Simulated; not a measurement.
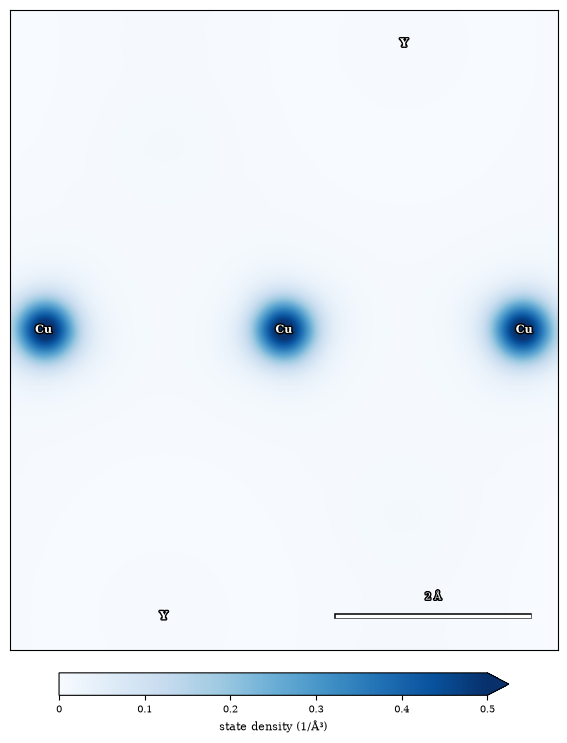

The picture shows: YCu$_{5}$. Density of the Kohn–Sham states from −5.9 to −2.9 eV about the Fermi level (the middle third of the occupied valence band), scaled to one electron a cell: a map on the (101̄) plane of the conventional cell.

Space group P6/mmm; the calculation finds a residual pressure of about −2 GPa at this fixed cell.

Theory: DFT r2SCAN, scalar-relativistic, plane waves, PAW.

In a PAW calculation such maps are meaningful between the atoms, not at the nuclei.

Describe these states.

Projected on a minimal set of atomic orbitals (Löwdin), they are Cu 3d (90 %).
- In space (atomic cells sized by Bader volumes) the density divides as Cu over 95 % and Y little.
- It nearly vanishes midway along the shortest Cu–Y contact.
- Little of the density lies between the atoms' surroundings.

Run times: of two timed runs behind this (inputs of 6 atoms), the shorter took 42 s of wall time and the longer 83 s, on 2 threads of Intel Xeon at 2.5 GHz (Skylake/Cascade Lake). The hosts were shared, so the times are rough. The program was a development build.
